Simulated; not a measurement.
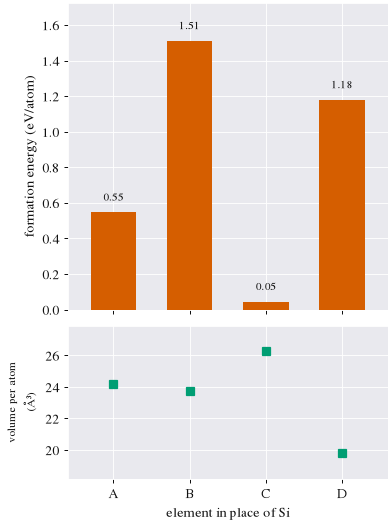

The plot gives the computed formation energies of the crystals made by putting other elements on the sites of Si, with the volume per atom below, for Si, space group P6_3/mmc (No. 194). The labels are replaced by letters. In alphabetical order the cases are: Al; P; Ru; Ti.

The given structure:
```cif
data_structure
_symmetry_space_group_name_H-M 'P 1'
_symmetry_Int_Tables_number 1
_cell_length_a 3.8319
_cell_length_b 3.8319
_cell_length_c 6.3418
_cell_angle_alpha 90.000
_cell_angle_beta 90.000
_cell_angle_gamma 120.001
_cell_volume 80.64
loop_
_atom_site_label
_atom_site_type_symbol
_atom_site_fract_x
_atom_site_fract_y
_atom_site_fract_z
_atom_site_occupancy
Si1 Si 0.33333 0.66667 0.06310 1
Si2 Si 0.66667 0.33333 0.56310 1
Si3 Si 0.33333 0.66667 0.43690 1
Si4 Si 0.66667 0.33333 0.93690 1
```

Method: elements put in turn on all sites of one element of the given relaxed cell, each crystal relaxed again keeping its symmetry; energy over elements is per atom, over the elements' standard states; plane waves with PAW datasets, Γ-centred k mesh; energies extrapolated to zero smearing. Level: r2SCAN, no spin polarisation.

- wave cutoff: 500 eV

> Which letter stands for which element in place of Si?

A: Al (0.55 eV/atom); B: Ti (1.51 eV/atom); C: P (0.05 eV/atom); D: Ru (1.18 eV/atom).

Limits of the calculation: structure snapped to symmetry.

Timing: 5 timed runs behind this (r2SCAN cell relaxation; inputs of 4 atoms) needed 9 to 60 s of wall time each (median 49 s), on one thread of AMD EPYC (Zen 3) or AMD EPYC 9R45 (Zen 5). Launch command: `dft run input.yaml --threads 1 --pin off --max-ram 2560MiB --backend cpu --events-out ev --progress --plain --runs-dir out`. The hosts were shared, so the times are rough. The program was a development build.
